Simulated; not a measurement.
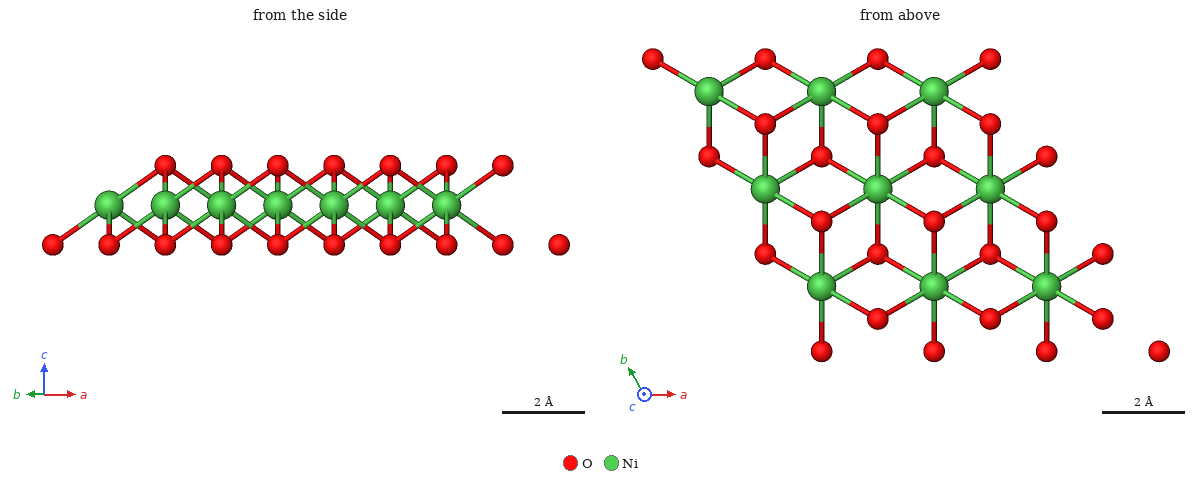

A ball-and-stick picture of a periodic sheet, seen from the side and from above. The surface normal points up in side views; the vacuum is left out. 3×3 cells are drawn in the plane, with atoms at the edges repeated.

The cell holds 1 Ni, 2 O.

**Give the termination of both faces.**

The top face ends in O, the bottom face in O. The two faces are alike.

**What is the slab's thickness, atom centre to atom centre?**

About 1.9 Å from the lowest to the highest atom.

**Count the planes and say what each contains, starting at the top.**

Three planes: O / Ni / O.

**Describe the bonded network.**

Each O atom is coordinated by three Ni in a trigonal pyramidal arrangement at about 1.9 Å. Ni is coordinated by six O in a distorted octahedral arrangement at about 1.9 Å. The contacts within bonding distance build NiO2 layers parallel to the surface.

The initial geometry was a structure based on an entry of the Crystallography Open Database, from which a slab or single sheet was cut. The cell was then strained or its atoms displaced on purpose. The atoms were relaxed in a fixed cell with DFT PBE+D3(BJ), scalar-relativistic, plane waves, PAW.

The PBE+D3(BJ) relaxation behind this (3 atoms in its input) took 7.2 s (wall time) on 2 threads of Intel Xeon 6975P-C (Granite Rapids), with a peak memory of 0.49 GiB. Command: `dft run input.yaml --threads 2 --pin off --max-ram 5120MiB --backend cpu --events-out ev --progress --plain --runs-dir out`. The host was shared, and the program was a development build.
